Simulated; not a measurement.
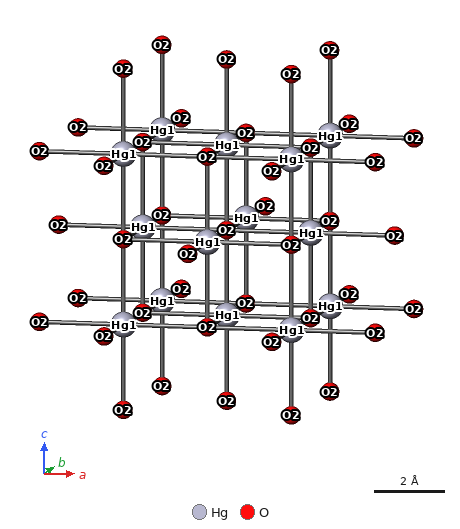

This is a symmetric starting cell of HgO. The picture is a ball-and-stick view of the conventional cell (4 times the calculation's cell), seen slightly off an axis. Lengths and directions refer to the drawn axes.

Method: DFT r2SCAN, scalar-relativistic, plane waves, PAW. Settings: plane-wave cutoff 500 eV; k-point mesh 14 × 14 × 14; occupations gaussian; smearing width 0.1 eV; no spin polarisation.

Now this is done to it. All lengths are scaled by +3.1 % (volume +9.7 %), the atoms keeping their fractional coordinates. No relaxation follows. The starting cell wasn't computed here and needn't be at equilibrium, so pressure and forces aren't due to the change alone.

Predict the response.

The pressure is −13.2 GPa (not all of it need come from the change, since the unchanged cell can be under pressure at this level too). All forces vanish by symmetry. Among the bonded contacts that change: Hg–O 2.467 → 2.544 Å. The space group stays Fm-3m (No. 225).

The changed structure in the same view:

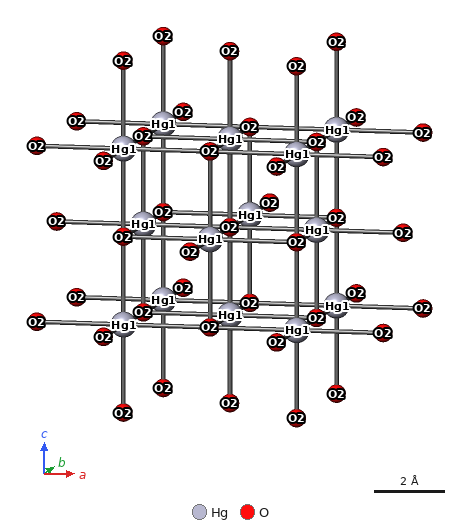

Timing: the r2SCAN single point behind this (2 atoms in its input) took 13 s of wall time on one thread (processor not recorded). Launch command: `dft run input.yaml --threads 1 --pin off --max-ram 1331MiB --backend cpu --events-out ev --progress --plain --runs-dir out`. The program was a development build.
